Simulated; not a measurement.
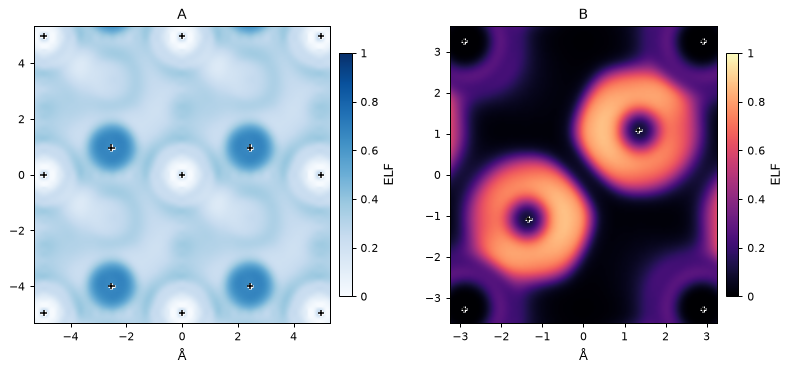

The ELF of 2 systems, each on a plane through atoms (crosses mark nuclei in the plane).

These are results of an electronic-structure code, DFT r2SCAN, scalar-relativistic, plane waves, PAW, not measurements.

System 1: SnSe₂, the (110) plane of the conventional cell. Space group P-3m1; computed pressure about 5 GPa in this cell.

System 2: GaPt, the (100) plane of the conventional cell. Space group P2₁3; a structure from a database of computed crystals, not necessarily the ambient phase; computed pressure about −6 GPa in this cell.

```yaml
crystal:
  lattice:
    - [4.97133, 0.00000, 0.00000]
    - [0.00000, 4.97133, 0.00000]
    - [0.00000, 0.00000, 4.97133]
  atoms:
    - { symbol: Ga, position: [0.09279, 0.09279, 0.09279] }
    - { symbol: Ga, position: [0.40721, 0.90721, 0.59279] }
    - { symbol: Ga, position: [0.90721, 0.59279, 0.40721] }
    - { symbol: Ga, position: [0.59279, 0.40721, 0.90721] }
    - { symbol: Pt, position: [0.39726, 0.39726, 0.39726] }
    - { symbol: Pt, position: [0.10274, 0.60274, 0.89726] }
    - { symbol: Pt, position: [0.60274, 0.89726, 0.10274] }
    - { symbol: Pt, position: [0.89726, 0.10274, 0.60274] }
```

Question: Match each panel to its system.

Answer: Panel A is system 2, GaPt: the plane holds Ga and Pt. Ga–Pt (2.62 Å): the ELF is about 0.40 at the midpoint. Panel B is system 1, SnSe₂: the plane holds Sn and Se. Sn–Se (2.68 Å): the ELF is about 0.60 at the midpoint.

Wall-clock times: r2SCAN cell relaxation (3 atoms), 23 s on 2 threads of Arm Neoverse V2; r2SCAN single point (8 atoms), 2.7 min on 4 threads of Arm Neoverse V1. Launch command of the longer: `dft run input.yaml --threads 4 --pin off --max-ram 10240MiB --backend cpu --events-out ev --progress --plain --runs-dir out`. This isn't a like-for-like benchmark. The hosts were shared, so the times are rough. The program was a development build.
